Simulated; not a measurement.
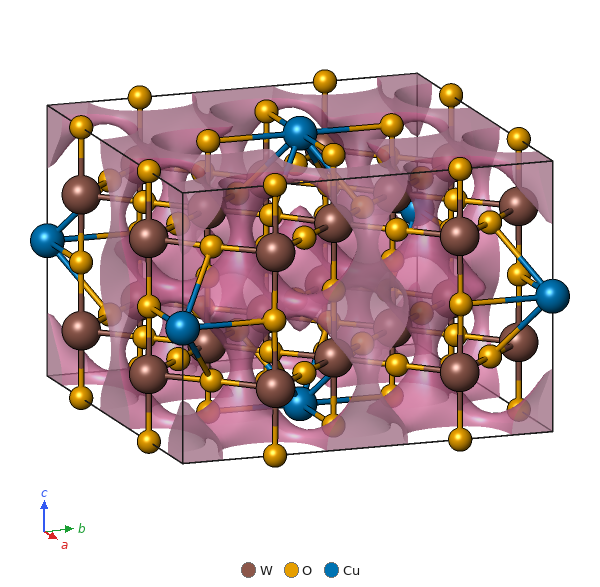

Crystal voids of CuW8O24 in space group I4/mmm: the pink surface encloses the regions where the procrystal electron density, the sum of the densities of spherically averaged neutral Hartree-Fock atoms, is below 0.007 e/bohr³ (1×1×1 cells, view slightly off an axis). No self-consistent density enters. Pale faces close the region where the drawn box cuts it. From Rb on the atoms have core potentials, so only their outer electrons count. The usual level for crystal voids is 0.002 e/bohr³; this crystal has almost no region below it, so a higher level is used, which marks the interstitial space of lowest density.

Source of the atomic positions: coordinates from a relaxation in a fixed cell with DFT PBE+U, scalar-relativistic, plane waves, PAW.

```cif
data_structure
_symmetry_space_group_name_H-M 'P 1'
_symmetry_Int_Tables_number 1
_cell_length_a 10.8249
_cell_length_b 10.8249
_cell_length_c 7.6544
_cell_angle_alpha 90.000
_cell_angle_beta 90.000
_cell_angle_gamma 90.000
_cell_volume 896.94
loop_
_atom_site_label
_atom_site_type_symbol
_atom_site_fract_x
_atom_site_fract_y
_atom_site_fract_z
_atom_site_occupancy
W1 W 0.24889 0.50000 0.74881 1
W2 W 0.24889 0.50000 0.25119 1
W3 W 0.00000 0.25111 0.75119 1
W4 W 0.00000 0.25111 0.24881 1
W5 W 0.00000 0.74889 0.24881 1
W6 W 0.00000 0.74889 0.75119 1
W7 W 0.75111 0.50000 0.74881 1
W8 W 0.75111 0.50000 0.25119 1
O1 O 0.25026 0.50000 0.50000 1
O2 O 0.25209 0.50000 0.00000 1
O3 O 0.50000 0.74791 0.00000 1
O4 O 0.50000 0.74974 0.50000 1
O5 O 0.50000 0.25026 0.50000 1
O6 O 0.50000 0.25209 0.00000 1
O7 O 0.74974 0.50000 0.50000 1
O8 O 0.74791 0.50000 0.00000 1
O9 O 0.87473 0.62527 0.25000 1
O10 O 0.87473 0.62527 0.75000 1
O11 O 0.62365 0.37635 0.24770 1
O12 O 0.62365 0.37635 0.75230 1
O13 O 0.62527 0.87473 0.75000 1
O14 O 0.62527 0.87473 0.25000 1
O15 O 0.37635 0.62365 0.24770 1
O16 O 0.37635 0.62365 0.75230 1
O17 O 0.62365 0.62365 0.75230 1
O18 O 0.62365 0.62365 0.24770 1
O19 O 0.37635 0.37635 0.75230 1
O20 O 0.37635 0.37635 0.24770 1
O21 O 0.87473 0.37473 0.75000 1
O22 O 0.87473 0.37473 0.25000 1
O23 O 0.62527 0.12527 0.25000 1
O24 O 0.62527 0.12527 0.75000 1
Cu1 Cu 0.50000 0.50000 0.00000 1
W9 W 0.74889 0.00000 0.24881 1
W10 W 0.74889 0.00000 0.75119 1
W11 W 0.50000 0.75111 0.25119 1
W12 W 0.50000 0.75111 0.74881 1
W13 W 0.50000 0.24889 0.74881 1
W14 W 0.50000 0.24889 0.25119 1
W15 W 0.25111 0.00000 0.24881 1
W16 W 0.25111 0.00000 0.75119 1
O25 O 0.75026 0.00000 0.00000 1
O26 O 0.75209 0.00000 0.50000 1
O27 O 0.00000 0.24791 0.50000 1
O28 O 0.00000 0.24974 0.00000 1
O29 O 0.00000 0.75026 0.00000 1
O30 O 0.00000 0.75209 0.50000 1
O31 O 0.24974 0.00000 0.00000 1
O32 O 0.24791 0.00000 0.50000 1
O33 O 0.37473 0.12527 0.75000 1
O34 O 0.37473 0.12527 0.25000 1
O35 O 0.12365 0.87635 0.74770 1
O36 O 0.12365 0.87635 0.25230 1
O37 O 0.12527 0.37473 0.25000 1
O38 O 0.12527 0.37473 0.75000 1
O39 O 0.87635 0.12365 0.74770 1
O40 O 0.87635 0.12365 0.25230 1
O41 O 0.12365 0.12365 0.25230 1
O42 O 0.12365 0.12365 0.74770 1
O43 O 0.87635 0.87635 0.25230 1
O44 O 0.87635 0.87635 0.74770 1
O45 O 0.37473 0.87473 0.25000 1
O46 O 0.37473 0.87473 0.75000 1
O47 O 0.12527 0.62527 0.75000 1
O48 O 0.12527 0.62527 0.25000 1
Cu2 Cu 0.00000 0.00000 0.50000 1
```

What share of the cell is void by this measure?

The voids take about 17 % of the cell (150 Å³ of 896.9 Å³) and are bounded by about 370 Å² of surface per cell.

Are the voids connected in the whole crystal?

Where they connect, they form a three-dimensional network.

How low does the density fall, and where?

To about 0.0015 e/bohr³ near 0.00, 0.50, 0.00 (fractional), 2.7 Å from the nearest nucleus.

At what density do the voids first join through the crystal?

At about 0.0053 e/bohr³, as a three-dimensional network.

Timing: the PBE+U relaxation behind this (33 atoms in its input) took 50 s (wall time) on 4 threads of Arm Neoverse V1, with a peak memory of 1.9 GiB. Command: `dft run input.yaml --threads 4 --pin off --max-ram 6144MiB --backend cpu --events-out ev --progress --plain --runs-dir out`. The host was shared, so the time is rough. The program was a development build.
